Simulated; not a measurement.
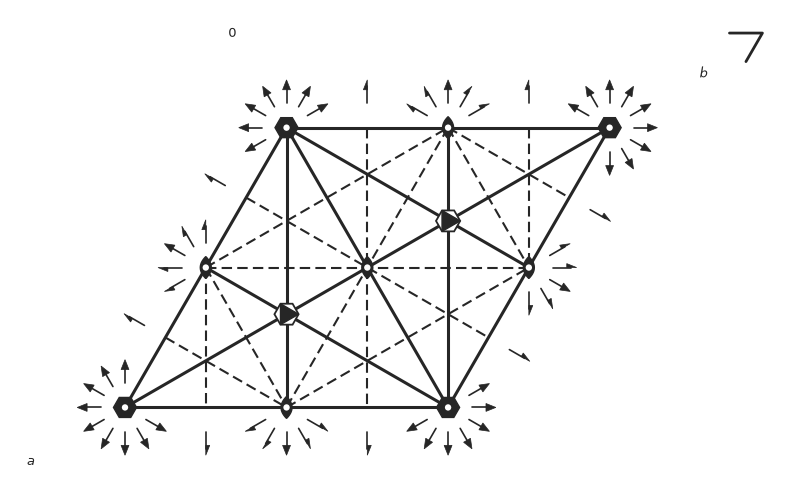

Symmetry elements of a space group, projected down c, computed from the operations of a computed or model structure of composition SrPd5.

Graphical symbols as in the International Tables (origin upper left, heights as fractions; handed screw axes are marked by their printed symbols).

### Identify the space group.

P6/mmm (No. 191); primitive hexagonal, point group 6/mmm, 24 general positions a cell.

### List the elements shown.

−6 axes along c at (1/3, 2/3), (2/3, 1/3); 6 axes along c at (0, 0); 2 axes along c at (0, 1/2), (1/2, 0), (1/2, 1/2); inversion centres at (0, 0), (0, 1/2), (1/2, 0), (1/2, 1/2); mirror planes holding c and [1 1 0] or [1 2 0] or [2 1 0] or [−1 1 0]; in-plane glide planes holding c and [1 1 0] or [1 2 0] or [2 1 0] or [−1 1 0]; mirror planes normal to a*, at x = 0; b glide planes normal to a*, at x = 1/2; mirror planes normal to b*, at y = 0; a glide planes normal to b*, at y = 1/2; a mirror plane normal to c at height 0; 2 axes along [1 1 0] at height 0; 2 axes along [1 2 0] at height 0; 2 axes along [2 1 0] at height 0; 2 axes along [−1 1 0] at height 0; 2 axes along a at height 0; 2 axes along b at height 0; 2₁ axes along [1 1 0] at height 0; 2₁ axes along [1 2 0] at height 0; 2₁ axes along [2 1 0] at height 0; 2₁ axes along [−1 1 0] at height 0; 2₁ axes along a at height 0; 2₁ axes along b at height 0. Heights repeat every half period; positions are (a, b) fractions, modulo 1.

Run time: the r2SCAN fixed-volume relaxation behind this (6 atoms in its input) took 2.4 min (wall time) on one thread of Arm Neoverse V2. The command was `dft run input.yaml --threads 1 --pin off --max-ram 2560MiB --backend cpu --events-out ev --progress --plain --runs-dir out`. The host was shared, and the program was a development build.
